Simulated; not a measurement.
## Run report: TiS$_{2}$, single-point calculation

- system: TiS$_{2}$ (slab, 12 atoms in the cell)
- method: DFT PBE+D3(BJ), scalar-relativistic, plane waves, PAW, no spin polarisation

The structure derives from an entry of the Crystallography Open Database. It belongs to a series of runs on one base structure; here: the slab at its places in the relaxed adsorbed structure. Figures and captions count atoms from 1; the log counts them from 0 in places.

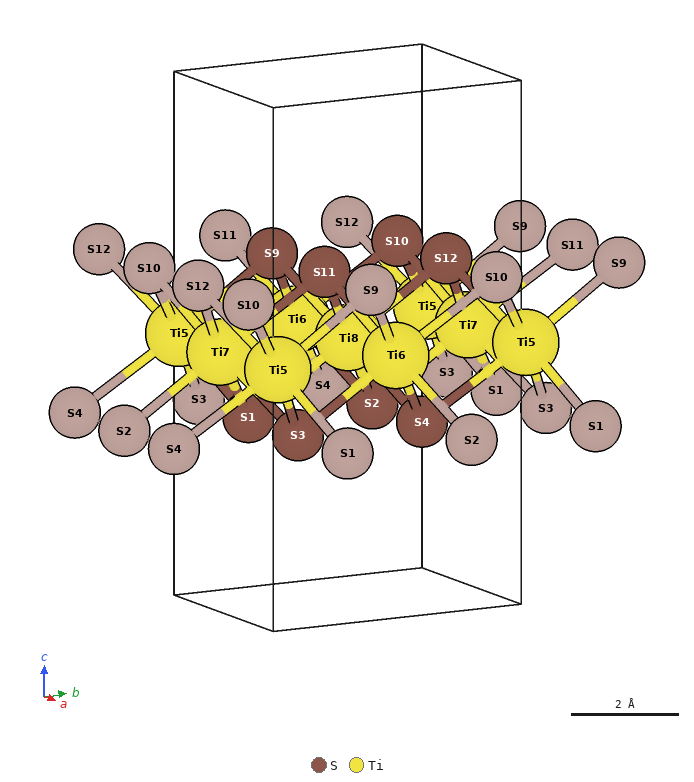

**Figure 1.** The structure as given in the input (ball-and-stick view of the cell of the calculation, with the vacuum cut short, seen slightly off an axis; neighbours outside the cell are drawn fainter; atoms are numbered from 1 in the order of the input). Near neighbours in the crystal (not all of them lie inside the picture): S has 3 Ti at 2.34 to 2.51 Å; Ti has 6 S at 2.34 to 2.51 Å.

### Input file
```yaml
crystal:
  lattice:
    - [6.7177132099, 0.0, 0.0]
    - [-3.3588566049, 5.8177102951, 0.0]
    - [0.0, 0.0, 21.6394444452]
  atoms:
    - { symbol: S, position: [0.3333333333, 0.1666666667, 0.3696952581] }
    - { symbol: S, position: [0.3333333333, 0.6666666667, 0.3696952581] }
    - { symbol: S, position: [0.8333333333, 0.1666666667, 0.3696952581] }
    - { symbol: S, position: [0.8333333333, 0.6666666667, 0.3696952581] }
    - { symbol: Ti, position: [0.0119427133, 0.0139848295, 0.4362699518] }
    - { symbol: Ti, position: [-0.0122182605, 0.4992411819, 0.4363579433] }
    - { symbol: Ti, position: [0.4972317904, -0.0131927206, 0.4359578866] }
    - { symbol: Ti, position: [0.5031778327, 0.5013749839, 0.4364942542] }
    - { symbol: S, position: [0.1659402724, 0.3286901891, 0.5033830819] }
    - { symbol: S, position: [0.1678697185, 0.833564329, 0.5023805653] }
    - { symbol: S, position: [0.6706007132, 0.3385969484, 0.5030658444] }
    - { symbol: S, position: [0.6619424406, 0.8329456897, 0.5028576751] }
basis:
  ecutwfc: 420
kpoints:
  mp_grid: { grid: [3, 3, 1] }
hamiltonian:
  xc: pbe
  dispersion: d3bj
scf:
  occupations: { method: gaussian, width: 0.1 }
output:
  forces: true
  eigenvalues: true
  write_density: true
  volumetric_format: npy
efield:
  axis: 3
  dipole_correction: true
  ramp_width: 0.04
```

Hardware: 4 threads of Intel Xeon (Sapphire Rapids), 16 GiB of memory available, shared host.

Run as:
```bash
dft run input.yaml --threads 4 --pin off --max-ram 12288MiB --backend cpu --events-out ev --progress --plain --runs-dir out
```

### Output
```
Engine: dft, x86_64-unknown-linux-gnu
Pseudopotentials: kind: paw
Pseudopotential: S, paw, valence charge 6, recommended cutoff 420 eV (normal), S.paw
Pseudopotential: Ti, paw, valence charge 12, recommended cutoff 420 eV (normal), Ti.paw
Functional definition: PBE
  parameter kappa = 0.804
  parameter beta = 0.06672455060314922
  exchange = pbe_x(kappa = kappa, mu = beta*pi^2/3)
  correlation = pbe_c(beta = beta)
Crystal: 12 atoms, lattice volume = 845.706 Å³
Basis set: ecut = 420 eV, 16549 PW (Γ), exchange–correlation on 90×90×300 points (8 copies of the dense FFT grid, shifted against one another)
Bands: 60, of which v1, the nominal top of the filled ones, is band 48 counted from 1 (47 counted from 0)
Symmetry: 1 space group operations
Space group: P1 (ITA 1), of the structure as read, at distance tolerance 9.5e-5 Å
k-points: 5 of 9 (time reversal used)
Non-local potential: S, projectors of the file, l = 0: 2, l = 1: 2, l = 2: 2
Non-local potential: Ti, projectors of the file, l = 0: 3, l = 1: 2, l = 2: 3, l = 3: 1
PAW form: soft (Blöchl's): semilocal exchange-correlation on the pseudo side does not see the compensation charge
PAW one-centre angular grid: S, 110 points (default); XC on 64 Gauss nodes
PAW one-centre angular grid: Ti, 590 points (default); XC on 64 Gauss nodes
Initial density: superposition of atomic densities (neutral atoms: chi_scale 0, normalization atom), corrected by the library's trained network
Initial wavefunctions: pseudopotential atomic-orbital guess
Functional: x = pbe(κ = 0.804, μ = 0.2195149727645171), c = pbe(β = 0.06672455060314922)
SCF iter   1: F=—  HF=-17233.999879 eV  |F-HF|=—  |Δ(HF+E_count)|=         —  Δρ=1.54e-3  dr2=2.96e-2  ethr=1.77e-3  p=0.001 e·Å  D=1.73e-4 V/Å  ΔV_dip=-0.00 eV  dr2_dipole=7.29e-7  V_vac-E_F(+/−)=5.82/5.82 eV  ⟨swp⟩=6.0  Hψ=1286  notcnv=0
efield: sawtooth ramp at fractional position 0.9165 (placed from the atoms, in the widest stretch of the axis that holds none; the zero of the levels goes with the place), width 0.0400; the density the first Hamiltonian is built on has a dipole p = 0.001 e·Å; the dipole correction subtracts the counter field D = 1.73e-4 V/Å, which shifts the + side's vacuum level by -0.00 eV against the − side's; the planar-averaged density in the ramp window peaks in size at 4.9e-6 e/Å³
preconditioner: auto → LDOS  [insulator: Δε(μ)=0.172 eV  Ē_g=6.606 eV  σ=0.100 eV  W_gap=0.77  n_scr=96 (ndim 8)  ℏωp=10.2 eV  f_vac=0.696  D(μ)=1.32/eV (n_scr^D=2)  ε∞_Penn≈3.4  β→1.0]
SCF iter   2: F=—  HF=-17234.009197 eV  |F-HF|=—  |Δ(HF+E_count)|=   9.32e-3  Δρ=2.01e-3  dr2=9.30e-2  ethr=3.09e-5  p=0.001 e·Å  D=2.18e-4 V/Å  ΔV_dip=-0.00 eV  dr2_dipole=2.01e-6  V_vac-E_F(+/−)=5.89/5.90 eV  ⟨swp⟩=3.4  Hψ=787  notcnv=0  defer=8
SCF iter   3: F=—  HF=-17233.998729 eV  |F-HF|=—  |Δ(HF+E_count)|=   1.05e-2  Δρ=7.51e-4  dr2=1.09e-2  ethr=3.09e-5  p=0.001 e·Å  D=1.43e-4 V/Å  ΔV_dip=-0.00 eV  dr2_dipole=4.39e-8  V_vac-E_F(+/−)=5.78/5.78 eV  ⟨swp⟩=2.0  Hψ=423  notcnv=0  defer=8
SCF iter   4: F=—  HF=-17233.997496 eV  |F-HF|=—  |Δ(HF+E_count)|=   1.23e-3  Δρ=1.05e-4  dr2=3.25e-4  ethr=1.13e-5  p=0.000 e·Å  D=1.01e-4 V/Å  ΔV_dip=-0.00 eV  dr2_dipole=3.29e-7  V_vac-E_F(+/−)=5.79/5.79 eV  ⟨swp⟩=2.0  Hψ=341  notcnv=0  defer=8
SCF iter   5: F=—  HF=-17233.997418 eV  |F-HF|=—  |Δ(HF+E_count)|=   7.78e-5  Δρ=2.86e-5  dr2=7.67e-6  ethr=3.39e-7  p=0.001 e·Å  D=1.53e-4 V/Å  ΔV_dip=-0.00 eV  dr2_dipole=7.54e-8  V_vac-E_F(+/−)=5.79/5.80 eV  ⟨swp⟩=2.2  Hψ=445  notcnv=0  defer=8
SCF iter   6: F=—  HF=-17233.996965 eV  |F-HF|=—  |Δ(HF+E_count)|=   4.53e-4  Δρ=8.18e-6  dr2=7.18e-7  ethr=7.99e-9  p=0.001 e·Å  D=1.21e-4 V/Å  ΔV_dip=-0.00 eV  dr2_dipole=5.48e-8  V_vac-E_F(+/−)=5.79/5.80 eV  ⟨swp⟩=2.2  Hψ=549  notcnv=0
SCF iter   7: F=-17233.996966 eV  HF=-17233.996965 eV  |F-HF|=3.77e-7  |Δ(HF+E_count)|=   2.47e-7  Δρ=2.14e-6  dr2=5.88e-8  ethr=1.04e-10  p=0.001 e·Å  D=1.41e-4 V/Å  ΔV_dip=-0.00 eV  dr2_dipole=9.29e-9  V_vac-E_F(+/−)=5.79/5.80 eV  ⟨swp⟩=11.8  Hψ=1459  notcnv=0
SCF 1 converged in 7 iterations: F = -17233.996966 eV  dr2 = 5.88e-8
  greatest PAW one-centre occupation: 0.999 electrons in one spin orbital (limit 2), on the Ti atom at site 7 (counted from 0), in its partial waves of l = 0
SCF converged after 7 iterations
Free energy (F): -17233.996966 eV
Harris-Foulkes:  -17233.996965 eV  (|F-HF|=3.77e-7)
Internal energy: -17233.989367 eV  (E = F + TS)
E sigma→0 (E₀):  -17233.993166 eV
Entropy (-TS):   -0.007599 eV (-0.633 meV/atom)
Fermi energy:    -2.120842 eV
Dipole field:    D = 0.000078 V/Å  (p = 0.000366 e·Å, saw-weighted, corrected)
Work function:   Φ+ = 5.7936 eV   Φ− = 5.7953 eV
Levels:          The Fermi level and band energies are counted from a zero that moves with the ramp; work functions are not
--- Per-component energies (eV) ---
  E_band       = -1805.293540
  E_kinetic    = 1944.139717
  E_local      = -56167.973763  (includes V_loc(G=0)·N_el)
  E_nonlocal   = 251.228241
  E_hartree    = 27036.932765
  E_xc         = -1170.337802
  E_vxc        = -1191.780494  (∫ρ·V_xc dr)
  E_paw        = -8987.701283  (= ΣΔE_a)
  E_vpaw       = -714.775127  (= ΣTr[D̂ρ^β])
  E_aug_tail   = 0.000519  (compensation charges beyond the density's cutoff)
  E_efield     = 0.000000  (sawtooth field / dipole correction)
  E_vefield    = 0.000041  (∫n·V_field dr)
  E_ewald      = 19863.070844
  E_disp       = -3.348605  (pairwise vdW)
  E_smearing   = -0.007599  (= −TS)
  E_closure    = -0.000000  (closes the sum)
  Σ components = -17233.996966   (vs F -17233.996966, Δ=0.00e0)
--- Forces (eV/Å), atoms counted from 1 ---
  atom   1  S     -0.18708409     0.03730121    -0.00481639
  atom   2  S      0.10251414     0.13514850    -0.00429636
  atom   3  S      0.03439445     0.02415256     0.05436496
  atom   4  S      0.04465891    -0.20248668    -0.00139364
  atom   5  Ti     0.02136315     0.01547810    -0.01573705
  atom   6  Ti     0.02508352     0.01638857    -0.04007418
  atom   7  Ti     0.02082328    -0.04597196    -0.02058975
  atom   8  Ti    -0.05345262    -0.01209850    -0.02963028
  atom   9  S      0.00972021     0.01888919    -0.04165909
  atom  10  S     -0.02968690     0.00854802     0.02898715
  atom  11  S      0.00078939    -0.00244819     0.03345993
  atom  12  S      0.01087896     0.00710048     0.04155303
  max |Σ_I F_I| component: 1.68e-4 eV/Å
--- Band table (eV; the first three rows and the last of 5) ---
  k-point 0: bands = ["-59.6538", "-59.6050", "-59.5939", "-59.5898", "-35.9688", "-35.9662", "-35.9536", "-35.8899", "-35.8501", "-35.8479", "-35.8348", "-35.8242", "-35.8157", "-35.8114", "-35.8041", "-35.8023", "-15.7171", "-14.5223", "-14.1965", "-14.1923", "-14.1888", "-13.9547", "-13.9501", "-13.9473", "-7.3958", "-7.3853", "-7.3844", "-6.7764", "-6.2345", "-6.2243", "-6.2227", "-5.0098", "-5.0082", "-5.0001", "-4.7744", "-4.7684", "-4.7575", "-4.7283", "-4.7255", "-4.0525", "-4.0474", "-4.0457", "-3.6211", "-3.3985", "-3.3895", "-3.3711", "-2.2655", "-2.2024", "-2.0458", "-1.7983", "-1.7287", "-1.5195", "-1.5055", "-0.9975", "-0.4221", "-0.4120", "-0.4107", "0.0084", "0.0104", "0.0141"]
  k-point 1: bands = ["-59.6533", "-59.6032", "-59.5961", "-59.5898", "-35.9541", "-35.9375", "-35.9270", "-35.8880", "-35.8729", "-35.8498", "-35.8415", "-35.8300", "-35.8283", "-35.8214", "-35.8126", "-35.8080", "-15.3894", "-14.6208", "-14.4061", "-14.1732", "-14.1656", "-14.1469", "-13.9990", "-13.9915", "-6.8721", "-6.8532", "-6.5172", "-6.4033", "-6.2463", "-6.2123", "-5.9745", "-5.5327", "-5.3812", "-5.0604", "-5.0439", "-4.8873", "-4.8719", "-4.6654", "-4.6400", "-4.5211", "-4.4862", "-4.0034", "-3.9769", "-3.8568", "-3.6075", "-3.3603", "-3.1227", "-2.8844", "-1.8647", "-1.4690", "-1.2676", "-1.2116", "-0.7173", "-0.5601", "-0.4493", "-0.3955", "-0.3659", "-0.1631", "-0.1256", "-0.1117"]
  k-point 2: bands = ["-59.6533", "-59.6042", "-59.5937", "-59.5913", "-35.9522", "-35.9397", "-35.9272", "-35.8882", "-35.8709", "-35.8533", "-35.8393", "-35.8331", "-35.8259", "-35.8170", "-35.8133", "-35.8107", "-15.3893", "-14.6205", "-14.4061", "-14.1779", "-14.1624", "-14.1464", "-14.0015", "-13.9885", "-6.8767", "-6.8477", "-6.5171", "-6.4026", "-6.2518", "-6.2042", "-5.9774", "-5.5355", "-5.3816", "-5.0649", "-5.0425", "-4.8859", "-4.8734", "-4.6598", "-4.6393", "-4.5243", "-4.4866", "-4.0062", "-3.9714", "-3.8546", "-3.6043", "-3.3663", "-3.1226", "-2.8936", "-1.8500", "-1.4550", "-1.2799", "-1.2069", "-0.7216", "-0.5733", "-0.4564", "-0.3951", "-0.3501", "-0.1707", "-0.1229", "-0.1044"]
  k-point 4: bands = ["-59.6533", "-59.6042", "-59.5935", "-59.5914", "-35.9512", "-35.9411", "-35.9270", "-35.8884", "-35.8715", "-35.8524", "-35.8390", "-35.8331", "-35.8252", "-35.8164", "-35.8140", "-35.8115", "-15.3892", "-14.6200", "-14.4062", "-14.1782", "-14.1643", "-14.1455", "-14.0001", "-13.9891", "-6.8771", "-6.8468", "-6.5170", "-6.4020", "-6.2548", "-6.2001", "-5.9789", "-5.5378", "-5.3820", "-5.0667", "-5.0425", "-4.8872", "-4.8718", "-4.6532", "-4.6380", "-4.5281", "-4.4891", "-4.0081", "-3.9666", "-3.8540", "-3.6019", "-3.3710", "-3.1224", "-2.8990", "-1.8419", "-1.4472", "-1.2823", "-1.2061", "-0.7203", "-0.5834", "-0.4630", "-0.3927", "-0.3417", "-0.1762", "-0.1186", "-0.1007"]
```

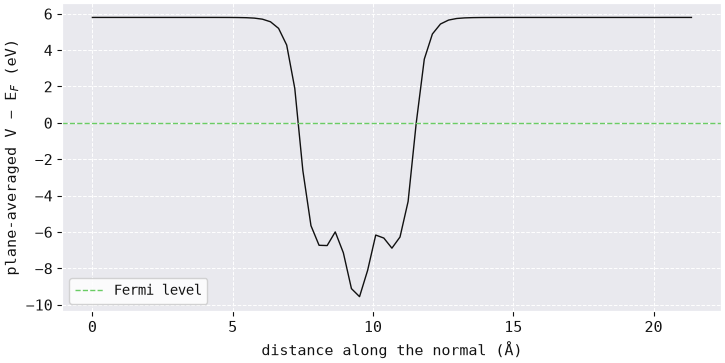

**Figure 2.** Plane average of the electrostatic potential energy of an electron across the cell, from the Fermi level. The vacuum level lies 5.79 eV above the Fermi level.

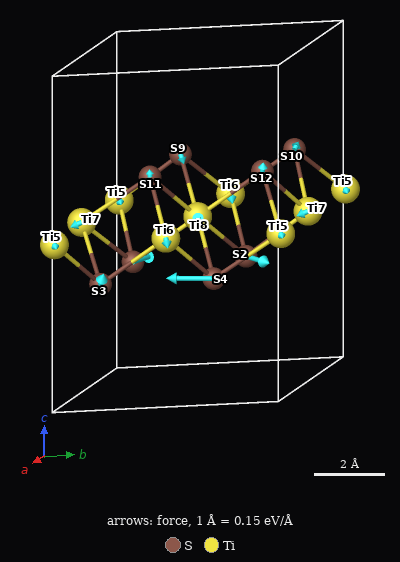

**Figure 3.** Forces on the atoms as teal arrows (ball-and-stick view of the cell of the calculation, with the vacuum cut short, seen slightly off an axis; atoms are numbered from 1 in the order of the input). The largest act on S4 (0.21 eV/Å); S1 (0.19 eV/Å); S2 (0.17 eV/Å); S3 (0.07 eV/Å), among others. The geometry is not a stationary point of this energy.

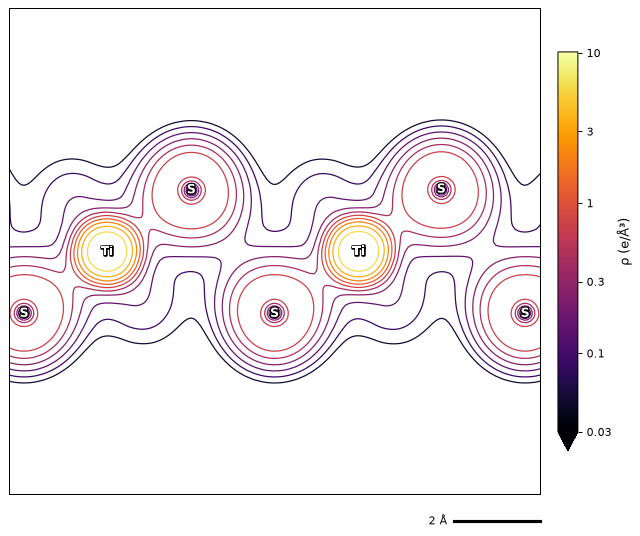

**Figure 4.** Valence charge density (pseudo) on the (110) plane of the calculation cell, a cut from vacuum to vacuum. Ti–S (2.41 Å): ρ at the midpoint is about 0.49 e/Å³. Ti–S (2.43 Å): the density is about 0.47 e/Å³ at the midpoint. The density dies away to nearly zero in the vacuum. Core electrons are frozen (PAW), so the fields are smoothed inside the atomic spheres.

### Results in brief

| quantity | value |
| --- | --- |
| outcome | converged |
| electrons treated | 96 |
| free energy | −17233.9970 eV |
| work function, top face | 5.79 eV |
| work function, bottom face | 5.80 eV |
| Fermi energy | −2.121 eV |
| gap on the k-point mesh | 0.16 eV |
| work function (upper face) | 5.79 eV |
| largest force (length of the vector) | 0.207 eV/Å |
| wall time | 3.7 s (CPU time 14 s) |
| peak memory | 1.3 GiB |
